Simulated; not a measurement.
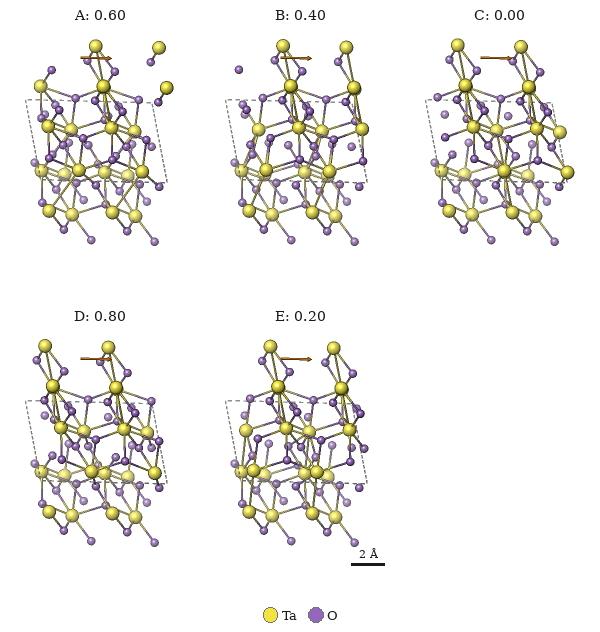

A scan of crystalline Ta2O5 (C2): the crystal above a cut along the (0 0 1) plane of the conventional cell (between a plane of O below and one of O/Ta above, 1.29 Å apart) is slid rigidly by fractions of an in-plane lattice vector 3.96 Å long (a generalised stacking fault). One cut stands in each cell, which starts 10.2 Å high; nothing is relaxed, and the dashed outline marks the cut, the arrow on top the direction of slip. The picture is a ball-and-stick view of the layers on both sides of the cut, seen obliquely from above.

Computed with DFT r2SCAN, scalar-relativistic, plane waves, PAW. (plane-wave cutoff 500 eV; k-point mesh 6 × 6 × 3; occupations gaussian; smearing width 0.05 eV; no spin polarisation). Energies (free energies at the smearing named) are counted from the relaxed crystal.

Q: Rank the frames from lowest to highest energy.

A: Lowest first: C (the slip 0.00, 0 mJ/m²), D (the slip 0.80, 924 mJ/m²), A (the slip 0.60, 1955 mJ/m²), E (the slip 0.20, 3427 mJ/m²), B (the slip 0.40, 5728 mJ/m²). Over the whole scan: the curve starts and ends at zero, since a full lattice vector restores the crystal. Its highest computed point is 5728 mJ/m² at slip 0.40. The points are too sparse to place its extrema closely. Relaxation across the fault would lower the values.

Time and hardware: 5 of the runs behind this (r2SCAN single point; inputs of 14 atoms) took 28 to 69 s of wall time each (median 51 s), on 2 threads of Arm Neoverse V2. Launch command: `dft run input.yaml --threads 2 --pin off --max-ram 5120MiB --backend cpu --events-out ev --progress --plain --runs-dir out`. The hosts were shared with other jobs. The program was a development build.
